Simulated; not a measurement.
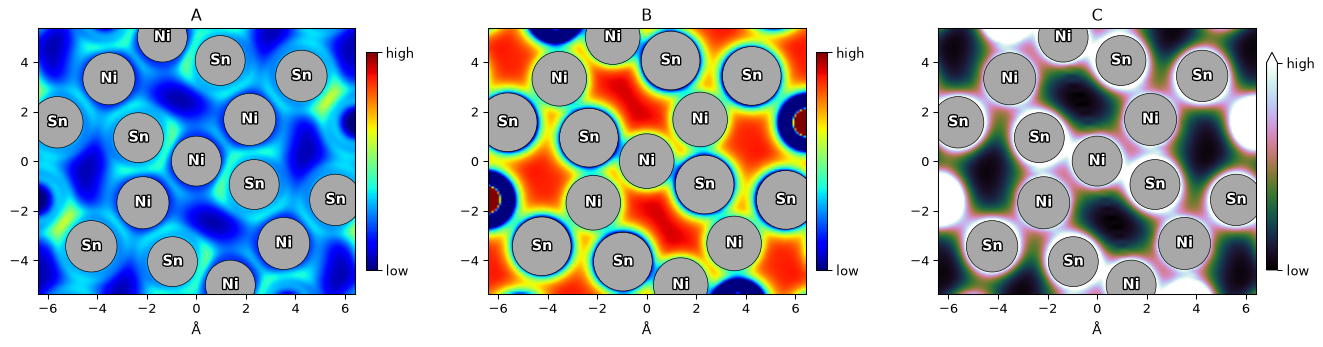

Ni3Sn4: 3 fields on the (010) plane of the conventional cell, with unlabelled colour scales. Grey discs cover the atomic cores.

Space group C2/m; computed without spin polarisation.

Theory: DFT PBEsol, scalar-relativistic, plane waves, PAW.

The calculation's input:

```
crystal:
  lattice:
    - [6.0577551961, -2.0171274492, -0.0191433455]
    - [6.0577551961, 2.0171274492, -0.0191433455]
    - [-1.3556867112, 0.0, 5.0066175558]
  atoms:
    - { symbol: Ni, position: [0.0, 0.0, 0.0] }
    - { symbol: Ni, position: [0.2158460889, 0.2158460889, 0.3358691514] }
    - { symbol: Ni, position: [0.7841539111, 0.7841539111, 0.6641308486] }
    - { symbol: Sn, position: [0.1712275025, 0.1712275025, 0.8110759868] }
    - { symbol: Sn, position: [0.8287724975, 0.8287724975, 0.1889240132] }
    - { symbol: Sn, position: [0.4275223424, 0.4275223424, 0.6870318932] }
    - { symbol: Sn, position: [0.5724776576, 0.5724776576, 0.3129681068] }
basis:
  ecutwfc: 420
kpoints:
  mp_grid: { grid: [10, 10, 8] }
  band_path:
    path:
      - [[0.0, 0.0, 0.0], [-0.27980276, 0.27980276, 0.0]]
      - [[-0.72019724, -0.27980276, 0.0], [-0.5, -0.5, 0.0], [0.0, 0.0, 0.0], [-0.5, -0.5, 0.5], [-0.73860403, -0.26139597, 0.5]]
      - [[-0.26139597, 0.26139597, 0.5], [0.0, 0.0, 0.5], [0.0, 0.0, 0.0]]
      - [[-0.5, 0.0, 0.5], [0.0, 0.0, 0.0], [-0.5, 0.0, 0.0]]
    npoints: 14
hamiltonian:
  xc: pbesol
scf:
  occupations: { method: gaussian, width: 0.1 }
  n_extra_bands: 17
output:
  forces: true
  stress: true
  eigenvalues: true
  populations: true
  dos: { projected: true, de: 0.02, nscf_kmesh: { grid: [15, 15, 12] } }
  bader: true
  write_density: true
  write_potential: true
  elf: true
  volumetric_format: npy
```

Command:

```sh
dft run input.yaml --threads 4 --pin off --max-ram 10240MiB --backend cpu --events-out ev --progress --plain --runs-dir out
```

Below, planes, directions and counts refer to the conventional cell (a = 12.12 Å, b = 4.03 Å, c = 5.19 Å, α = 90.00°, β = 105.33°, γ = 90.00°).

> Match the panels to the quantities (electron localisation function, electrostatic potential energy of an electron and valence pseudo-density).

Panel A: electron localisation function. Panel B: electrostatic potential energy of an electron (low next to the atoms, rising into the space between them). Panel C: valence pseudo-density. From the grid: Ni–Sn (2.52 Å): ρ at the midpoint is about 0.41 e/Å³; the ELF is about 0.40 at the midpoint. Ni–Sn (2.66 Å): ρ is about 0.32 e/Å³ halfway; the ELF is about 0.35 at the midpoint.

Timing: the PBEsol single point behind this (7 atoms in its input) took 4.9 min of wall time on 4 threads of Intel Xeon at 2.5 GHz (Skylake/Cascade Lake), with a peak memory of 3.3 GiB. The host was shared with other jobs. The program was a development build.
